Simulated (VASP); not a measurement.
**Dielectric calculation, with input and output: CdTe**

System: CdTe (F-43m, 2 atoms in the cell).
Method: Kohn-Sham DFT of a periodic cell, PBE, VASP PAW PBE potentials, recommended, no spin polarisation (VASP 6.6.1).

The structure derives from an entry of the Crystallography Open Database. It belongs to a series of runs on one base structure; here: grid = ENCUT=350 k=9x9x9 EDIFF=1e-08 PREC=Accurate LREAL=Auto SIGMA=0.01.

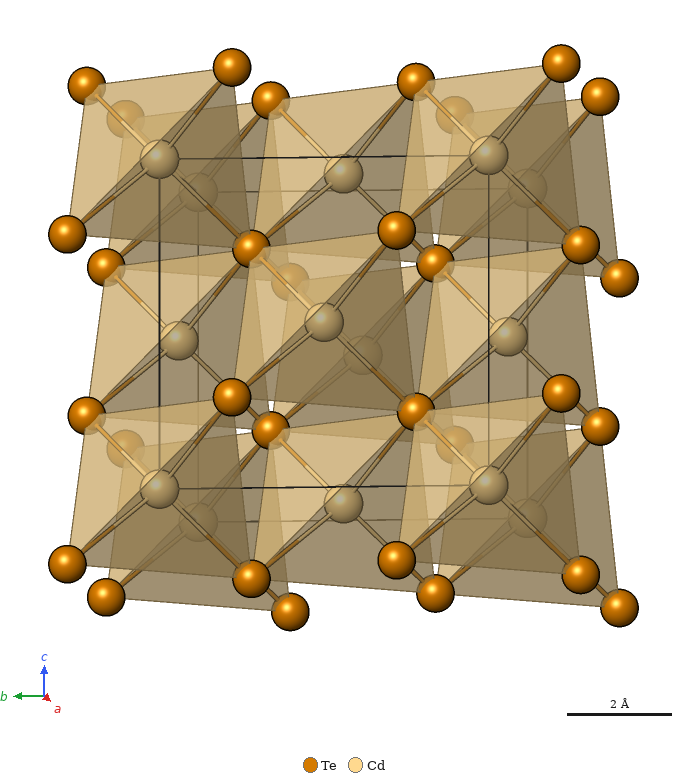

Figure 1. The input geometry (polyhedral view of the cell 4 times as large as that of the calculation, set on its symmetry axes, seen at an oblique angle; polyhedra are completed across the faces of the cell).

### Results in brief

```csv
quantity,value
outcome,converged
space group (tolerance 0.01 Å),F-43m (216)
electrons treated,18
Fermi energy of the self-consistent step,2.736 eV
gap on the k-point mesh,0.87 eV
"ε∞ (xx, yy, zz)","9.36, 9.36, 9.36"
hardware,"1 thread of Intel Xeon (Granite Rapids), 192 GiB of memory available, shared host"
wall time,3.7 min
peak memory,0.25 GiB
```

### Notes

Settings noted for this run: grid = ENCUT=350 k=9x9x9 EDIFF=1e-08 PREC=Accurate LREAL=Auto SIGMA=0.01. The settings depart from the standard set-up of this series, which can bear on the numbers.

### INCAR
```
SYSTEM = CdTe
PREC = Accurate ; ENCUT = 350
EDIFF = 1E-8 ; ISMEAR = 0
SIGMA = 0.01 ; LREAL = Auto
LASPH = .True. ; NELM = 100
ALGO = Normal ; ISIF = 2
LWAVE = .False. ; LCHARG = .False.
GGA = PE ; LEPSILON = .True.
```

### KPOINTS
```
Automatic mesh
0
Gamma
  9 9 9
  0 0 0
```

### POSCAR
```
CdTe
1.0
    0.0000000000      3.2050000000      3.2050000000
    3.2050000000      0.0000000000      3.2050000000
    3.2050000000      3.2050000000      0.0000000000
Te Cd
1 1
Direct
    0.7500000000      0.7500000000      0.7500000000
    0.0000000000      0.0000000000      0.0000000000
```

Launch command:
```bash
cat potpaw_PBE.64/Te/POTCAR potpaw_PBE.64/Cd/POTCAR > POTCAR
mpirun -np 1 vasp_std > vasp.out
```

### OSZICAR
```
N       E                     dE             d eps       ncg     rms          rms(c)
DAV:   1     0.825891230407E+02    0.82589E+02   -0.68593E+03   926   0.875E+02
DAV:   2    -0.200674668625E+01   -0.84596E+02   -0.82043E+02  1070   0.246E+02
DAV:   3    -0.492584979987E+01   -0.29191E+01   -0.29153E+01  1055   0.489E+01
DAV:   4    -0.495386574882E+01   -0.28016E-01   -0.28014E-01  1315   0.405E+00
DAV:   5    -0.495392265141E+01   -0.56903E-04   -0.56903E-04  1095   0.168E-01    0.618E+00
DAV:   6    -0.474118139002E+01    0.21274E+00   -0.44286E-01  1010   0.897E+00    0.497E+00
DAV:   7    -0.472424486230E+01    0.16937E-01   -0.12651E-01  1045   0.263E+00    0.181E+00
DAV:   8    -0.472471568170E+01   -0.47082E-03   -0.11613E-02   925   0.149E+00    0.536E-01
DAV:   9    -0.472499230649E+01   -0.27662E-03   -0.98437E-04  1063   0.377E-01    0.129E-01
DAV:  10    -0.472505220514E+01   -0.59899E-04   -0.12633E-04   990   0.115E-01    0.543E-02
[... 110 further cycles ...]
RMM:   4    -0.160974577089E+01   -0.60421E-01   -0.64769E-02  5142   0.140E+00    0.213E-01
RMM:   5    -0.163901317595E+01   -0.29267E-01   -0.30256E-03  5152   0.335E-01    0.330E-02
RMM:   6    -0.164278135328E+01   -0.37682E-02   -0.13469E-04  5281   0.704E-02    0.238E-02
RMM:   7    -0.164472800401E+01   -0.19467E-02   -0.44709E-05  5012   0.381E-02    0.542E-03
RMM:   8    -0.164492136523E+01   -0.19336E-03   -0.89839E-07  5382   0.780E-03    0.150E-03
RMM:   9    -0.164498794299E+01   -0.66578E-04   -0.10581E-06  4695   0.428E-03    0.341E-04
RMM:  10    -0.164500052667E+01   -0.12584E-04    0.89906E-07  5580   0.649E-04    0.163E-04
RMM:  11    -0.164499627557E+01    0.42511E-05    0.31414E-07  5066   0.336E-04    0.760E-05
RMM:  12    -0.164499422609E+01    0.20495E-05    0.37086E-07  3852   0.951E-05    0.264E-05
RMM:  13    -0.164499401222E+01    0.21388E-06   -0.55265E-09  2504   0.561E-05    0.478E-06
```

### Parts of OUTCAR
```
SYSTEM = CdTe
   PREC = Accurate
   ENCUT = 350
   EDIFF = 1E-8
   ISMEAR = 0
   LREAL = Auto
   LASPH = .True.
   NELM = 100
   ISIF = 2
   GGA = PE
   LEPSILON = .True.

 Found     35 irreducible k-points:

 Following reciprocal coordinates:
            Coordinates               Weight
  0.000000  0.000000  0.000000      1.000000
  0.111111  0.000000  0.000000      8.000000
  0.222222  0.000000  0.000000      8.000000
  0.333333  0.000000  0.000000      8.000000
  0.444444  0.000000  0.000000      8.000000
  0.111111  0.111111  0.000000      6.000000
   k-points           NKPTS =     35   k-points in BZ     NKDIM =     35   number of bands    NBANDS=     13
   number of dos      NEDOS =    301   number of ions     NIONS =      2
   total plane-waves  NPLWV =  21952
   dimension x,y,z NGX =    28 NGY =   28 NGZ =   28
   dimension x,y,z NGXF=    56 NGYF=   56 NGZF=   56
   ions per type =               1   1
   NGX,Y,Z   is equivalent  to a cutoff of  10.27, 10.27, 10.27 a.u.
   NGXF,Y,Z  is equivalent  to a cutoff of  20.54, 20.54, 20.54 a.u.
 SYSTEM =  CdTe
   PREC   = accura    normal or accurate (medium, high low for compatibility)
   ISTART =      0    job   : 0-new  1-cont  2-samecut
   ICHARG =      2    charge: 1-file 2-atom 10-const
   ISPIN  =      1    spin polarized calculation?
   LNONCOLLINEAR =      F non collinear calculations
   LSORBIT =      F    spin-orbit coupling
   LASPH  =      T    aspherical Exc in radial PAW
   ENCUT  =  350.0 eV  25.72 Ry    5.07 a.u.   6.91  6.91  6.91*2*pi/ulx,y,z
   NELM   =    100;   NELMIN=  2; NELMDL= -5     # of ELM steps
   EDIFF  = 0.1E-07   stopping-criterion for ELM
   LREAL  =      T    real-space projection
   EDIFFG = 0.1E-06   stopping-criterion for IOM
   NSW    =      0    number of steps for IOM
   IBRION =     -1    ionic relax: 0-MD 1-quasi-New 2-CG
   NFREE  =      0    steps in history (QN), initial steepest desc. (CG)
   ISIF   =      2    stress and relaxation
   ISYM   =      2    0-nonsym 1-usesym 2-fastsym
   POTIM  = 0.5000    time-step for ionic-motion
   TEBEG  =    0.0;   TEEND  =   0.0 temperature during run
   PSTRESS=    0.0 pullay stress
   NELECT =      18.0000    total number of electrons
   NUPDOWN=      -1.0000    fix difference up-down
   EMIN   =  10.00;   EMAX   =-10.00  energy-range for DOS
   EFERMI =   0.00;   METHOD = LEGACY
   ISMEAR =     0;   SIGMA  =   0.01  broadening in eV -4-tet -1-fermi 0-gaus
   EFERMI_NEDOS =   21; number of points for ismear=-14 and -15
   IALGO  =     38    algorithm
   IMIX   =      4    mixing-type and parameters
     AMIX     =   0.40;   BMIX     =  1.00
     AMIX_MAG =   1.60;   BMIX_MAG =  1.00
  volume/ion in A,a.u.               =      32.92       222.17
  Fermi-wavevector in a.u.,A,eV,Ry     =   1.062497  2.007828 15.359610  1.128899
  Thomas-Fermi vector in A             =   2.197950
   LORBIT       =      0    0 simple, 1 ext, 2 COOP (PROOUT), +10 PAW based schemes
   GGA     = PE    functional components
   LHFCALC =     F    Hartree Fock is set to
   AEXX    =    0.0000 exact exchange contribution
   IVDW    =     0    specifies the selected vdW correction
   LEPSILON=     T    determine dielectric tensor
   LRPA    =     F    only Hartree local field effects (RPA)
 non-spin polarized calculation
 Gauss-broadening in eV      SIGMA  =   0.01
  energy-cutoff  :      350.00
  volume of cell :       65.84
 maximum number of plane-waves:      1002
   NGX = 13   NGY = 13   NGZ = 13

--------------------------------------- Ionic step        1  -------------------------------------------

 number of electron      18.0000011 magnetization

 E-fermi :   2.7359     XC(G=0):  -8.7325     alpha+bet : -7.6781

 val. band max:        2.6561499545   @ k =   0.0000   0.0000   0.0000
 cond. band min:       3.5257334484   @ k =   0.0000   0.0000   0.0000
 fundamental gap:      0.8695834940
 Fermi energy:         2.7359040661

 k-point     1 :       0.0000    0.0000    0.0000
  band No.  band energies     occupation
      1      -8.7150      2.00000
      2      -5.7387      2.00000
      3      -5.7387      2.00000
      4      -5.7387      2.00000
      5      -5.4523      2.00000
      6      -5.4523      2.00000
      7       2.6561      2.00000
      8       2.6561      2.00000
      9       2.6561      2.00000
     10       3.5257      0.00000
     11       7.2310      0.00000
     12       7.2310      0.00000
     13       7.2310      0.00000

 k-point     2 :       0.1111    0.0000    0.0000
  band No.  band energies     occupation
      1      -8.6647      2.00000
      2      -5.7291      2.00000
      3      -5.7291      2.00000
      4      -5.7024      2.00000
      5      -5.4533      2.00000
      6      -5.4533      2.00000
      7       1.5856      2.00000
      8       2.5371      2.00000
      9       2.5371      2.00000
     10       4.3019      0.00000
     11       7.2143      0.00000
     12       7.4115      0.00000
     13       7.4115      0.00000

 k-point     3 :       0.2222    0.0000    0.0000
  band No.  band energies     occupation
      1      -8.5366      2.00000
      2      -5.7061      2.00000
      3      -5.7061      2.00000
      4      -5.5786      2.00000
      5      -5.4537      2.00000
      6      -5.4536      2.00000
      7       0.1739      2.00000
      8       2.2691      2.00000
      9       2.2691      2.00000
     10       4.6975      0.00000
     11       7.7431      0.00000
     12       7.7431      0.00000
     13       7.8149      0.00000

 k-point     4 :       0.3333    0.0000    0.0000
  band No.  band energies     occupation
      1      -8.3914      2.00000
      2      -5.6833      2.00000
      3      -5.6833      2.00000
      4      -5.4497      2.00000
      5      -5.4497      2.00000
      6      -5.3537      2.00000
      7      -1.0625      2.00000
      8       2.0056      2.00000
      9       2.0056      2.00000
     10       4.6222      0.00000
     11       7.8708      0.00000
     12       7.8708      0.00000
     13       9.0175      0.00000

 k-point     5 :       0.4444    0.0000    0.0000
  band No.  band energies     occupation
      1      -8.2983      2.00000
      2      -5.6711      2.00000
      3      -5.6711      2.00000
      4      -5.4440      2.00000
      5      -5.4440      2.00000
      6      -5.1161      2.00000
      7      -1.8514      2.00000
      8       1.8504      2.00000
      9       1.8504      2.00000
     10       4.5193      0.00000
     11       7.8371      0.00000
     12       7.8371      0.00000
     13       9.7177      0.00000

 k-point     6 :       0.1111    0.1111    0.0000
  band No.  band energies     occupation
      1      -8.6480      2.00000
      2      -5.7200      2.00000
      3      -5.7200      2.00000
      4      -5.7024      2.00000
      5      -5.4586      2.00000
      6      -5.4485      2.00000
      7       1.5625      2.00000
      8       2.3281      2.00000
      9       2.3281      2.00000
     10       4.6409      0.00000
     11       6.7134      0.00000
     12       7.7137      0.00000
     13       7.7137      0.00000

 [... further k-points ...]

  FORCE on cell =-STRESS in cart. coord.  units (eV):
  Direction    XX          YY          ZZ          XY          YZ          ZX
  --------------------------------------------------------------------------------------
  -------------------------------------------------------------------------------------
  Total        1.6785796      1.6785796      1.6785796      0.0000000      0.0000000      0.0000000
  in kB       40.8449546     40.8449546     40.8449546      0.0000000      0.0000000      0.0000000
  external PRESSURE =      40.8449546 kB  Pullay stress =       0.0000000 kB

 VOLUME and BASIS-vectors are now :
 -----------------------------------------------------------------------------
  energy-cutoff  :      350.00
  volume of cell :       65.84
      direct lattice vectors                 reciprocal lattice vectors
     0.000000000  3.205000000  3.205000000    -0.156006240  0.156006240  0.156006240
     3.205000000  0.000000000  3.205000000     0.156006240 -0.156006240  0.156006240
     3.205000000  3.205000000  0.000000000     0.156006240  0.156006240 -0.156006240

 POSITION                                       TOTAL-FORCE (eV/Angst)
 -----------------------------------------------------------------------------------
      4.80750      4.80750      4.80750        -0.000000     -0.000000     -0.000000
      0.00000      0.00000      0.00000         0.000000      0.000000      0.000000
 -----------------------------------------------------------------------------------
    total drift:                                0.000002      0.000002      0.000003

  FREE ENERGIE OF THE ION-ELECTRON SYSTEM (eV)
  ---------------------------------------------------
  free  energy   TOTEN  =        -4.7250896168 eV

  energy  without entropy=       -4.7250896168  energy(sigma->0) =       -4.72508962

 HEAD OF MICROSCOPIC STATIC DIELECTRIC TENSOR (INDEPENDENT PARTICLE, excluding Hartree and local field effects)
 ------------------------------------------------------
           9.741497    -0.000000     0.000000
           0.000000     9.741497    -0.000000
          -0.000000     0.000000     9.741497
 ------------------------------------------------------

 Free energy of the ion-electron system (eV)
  ---------------------------------------------------
  ---------------------------------------------------
  free energy    TOTEN  =        -1.64499287 eV

  energy without entropy =       -1.64499287

------------------------ aborting loop because EDIFF is reached ----------------------------------------

--------------------------------------- Ionic step        2  -------------------------------------------

------------------------ aborting loop because EDIFF is reached ----------------------------------------

--------------------------------------- Ionic step        3  -------------------------------------------

 Free energy of the ion-electron system (eV)
  ---------------------------------------------------
  ---------------------------------------------------
  free energy    TOTEN  =        -1.64499401 eV

  energy without entropy =       -1.64499401

------------------------ aborting loop because EDIFF is reached ----------------------------------------

 PIEZOELECTRIC TENSOR FIELD DIRECTION 3  (e Angst)
 -----------------------------------------------------------------------------
    -0.00149  2.44954  0.00000           (  0.00000 -0.07150  0.00000)
     2.44954 -0.00149  0.00000           ( -0.07150  0.00000  0.00000)
     0.00000  0.00000 -0.00065           (  0.00000  0.00000  0.00000)

 PIEZOELECTRIC TENSOR FIELD DIRECTION 3  (C/m^2)
 -----------------------------------------------------------------------------
    -0.00036  0.59605  0.00000
     0.59605 -0.00036  0.00000
     0.00000  0.00000 -0.00016

 MACROSCOPIC STATIC DIELECTRIC TENSOR (including local field effects in DFT)
 ------------------------------------------------------
           9.355652     0.000000     0.000000
           0.000000     9.355652     0.000000
          -0.000000     0.000000     9.355652
 ------------------------------------------------------

 PIEZOELECTRIC TENSOR (including local field effects)  for field in x, y, z        (e  Angst)
          XX          YY          ZZ          XY          YZ          ZX
  --------------------------------------------------------------------------------
  x    -0.00000     0.00000     0.00000     0.00000     2.46831     0.00000
  y     0.00000     0.00000     0.00000     0.00000     0.00000     2.46831
  z     0.00000     0.00000     0.00000     2.46831     0.00000     0.00000

 PIEZOELECTRIC TENSOR (including local field effects)  for field in x, y, z        (C/m^2)
          XX          YY          ZZ          XY          YZ          ZX
  --------------------------------------------------------------------------------
  x    -0.00000     0.00000     0.00000     0.00000     0.60061     0.00000
  y     0.00000     0.00000     0.00000     0.00000     0.00000     0.60061
  z     0.00000     0.00000     0.00000     0.60061     0.00000     0.00000

 BORN EFFECTIVE CHARGES (including local field effects) (in |e|, cummulative output)
 ---------------------------------------------------------------------------------
 ion    1
    1    -2.15650    -0.00000    -0.00000
    2    -0.00000    -2.15650    -0.00000
    3    -0.00000    -0.00000    -2.15650
 ion    2
    1     2.15650     0.00000     0.00000
    2     0.00000     2.15650     0.00000
    3     0.00000     0.00000     2.15650
```

### CONTCAR
```
CdTe
   1.00000000000000
     0.0000000000000000    3.2050000000000001    3.2050000000000001
     3.2050000000000001    0.0000000000000000    3.2050000000000001
     3.2050000000000001    3.2050000000000001    0.0000000000000000
  Te              Cd
     1     1
Direct
     0.7500000000000000    0.7500000000000000    0.7500000000000000
     0.0000000000000000    0.0000000000000000    0.0000000000000000

  0.00000000E+00  0.00000000E+00  0.00000000E+00
  0.00000000E+00  0.00000000E+00  0.00000000E+00
```
